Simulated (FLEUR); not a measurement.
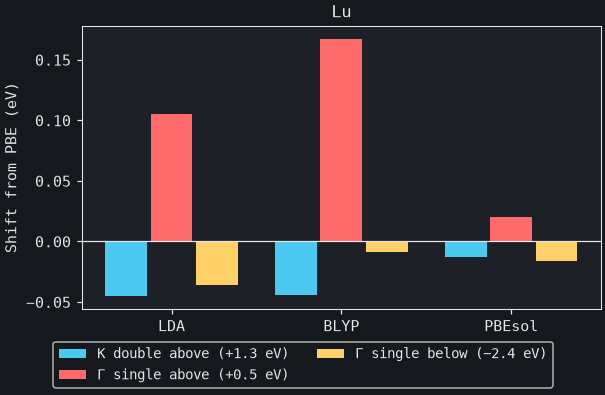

Levels near the Fermi level of hcp Lu, space group P6_3/mmc (No. 194), 2 atoms in the cell (a = 3.503 Å, c = 5.551 Å (hexagonal axes)), a metal, by four methods on one cell, as shifts from PBE. Each level is counted from the Fermi level of its run and named by k point, degeneracy (spin aside) and side; the legend gives its PBE energy.

### Which method departs most from PBE, and how?

BLYP: it moves K double above by −0.04 eV, Γ single above by +0.17 eV and Γ single below by −0.01 eV.

| method | K double above (eV) | Γ single above (eV) | Γ single below (eV) |
| --- | --- | --- | --- |
| LDA | 1.21 | 0.63 | −2.46 |
| BLYP | 1.21 | 0.69 | −2.43 |
| PBE | 1.26 | 0.53 | −2.42 |
| PBEsol | 1.25 | 0.55 | −2.44 |

Settings. LDA: all-electron, 9×9×5 k mesh, Fermi-Dirac smearing of 0.05 eV (FLEUR). BLYP: all-electron, 9×9×5 k mesh, Fermi-Dirac smearing of 0.05 eV (FLEUR MaX-R8.1 (later development tree)). PBE: all-electron, 9×9×5 k mesh, Fermi-Dirac smearing of 0.05 eV (FLEUR MaX-R8.1 (later development tree)). PBEsol: all-electron, 9×9×5 k mesh, Fermi-Dirac smearing of 0.05 eV (FLEUR). No run carries moments or holds spin-orbit coupling.

Spin-orbit coupling is left out, which matters for Lu. Semilocal functionals put the filled 4f levels of Lu too high. The Fermi levels are those of this mesh and smearing.

Wall time of the runs with 2 atoms in the input: BLYP band structure, 43 s; LDA band structure, 45 s; PBEsol band structure, 52 s; PBE single point, 86 s. They ran on one thread of Arm Neoverse V1 or Arm Neoverse V2. Launch command of the longest: `inpgen -f crystal.txt -profile fastHighL; fleur_MPI`. This isn't a like-for-like benchmark. The hosts were shared with other jobs, which can slow a run.
